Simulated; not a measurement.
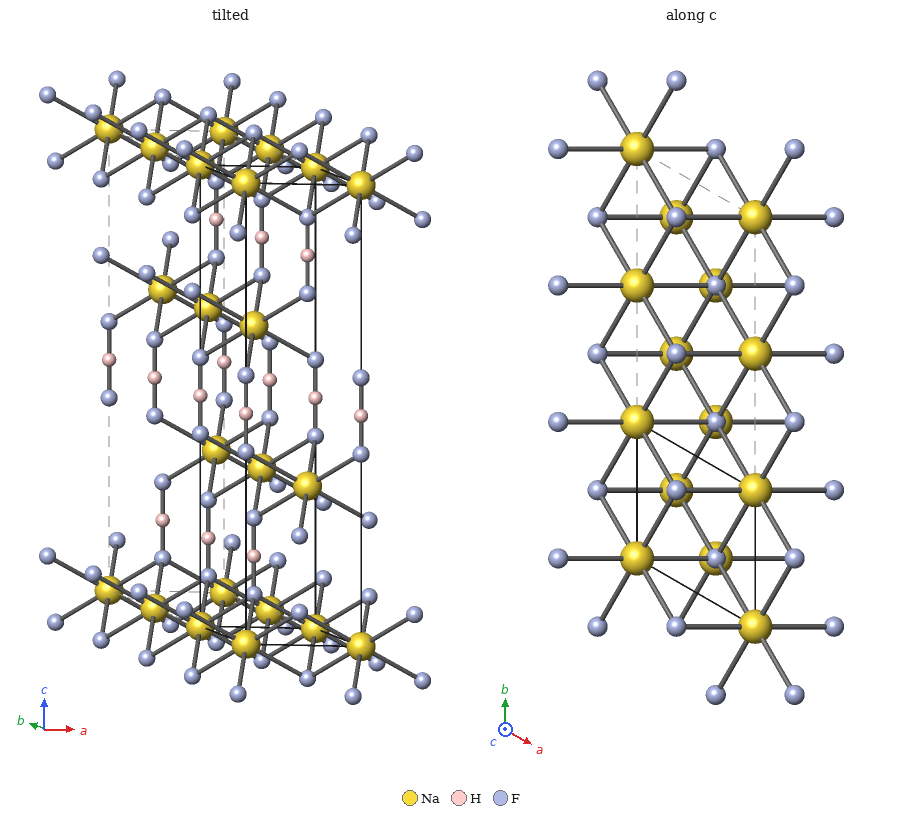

The image is a ball-and-stick drawing of a crystal, viewed slightly off an axis and along the c axis. The structure is repeated 1×3×1 times; solid lines mark one conventional unit cell. A few atoms beyond the faces are included.

NaHF₂, space group R-3m (No. 166), a = 3.40 Å, b = 3.40 Å, c = 13.71 Å, α = 90.00°, β = 90.00°, γ = 120.00°.

Level of theory and settings: G0W0 on PBE, plane waves, PAW, plane waves up to 420 eV, k-points about 0.36 Å⁻¹ apart, no spin polarisation.

> Classify it as metallic or gapped, with the value.

An insulator with a GW gap of 11.43 eV on the k-mesh; by the Kohn–Sham levels that the GW step starts from, with a gap of 7.14 eV, indirect; the smallest direct gap is 7.31 eV.

Starting structure: a structure as deposited in the Crystallography Open Database. Earlier steps of the study may have refined or changed the cell and positions. An electronic-structure calculation with the program was run on it.

Time and hardware: the run behind this (4 atoms in its input) took 8.7 min of wall time on 2 threads (processor not recorded). Launch command: `dft run input.yaml --threads 2 --pin off --max-ram 2211MiB --backend cpu --events-out ev --progress --plain --runs-dir out`. The program was a development build.
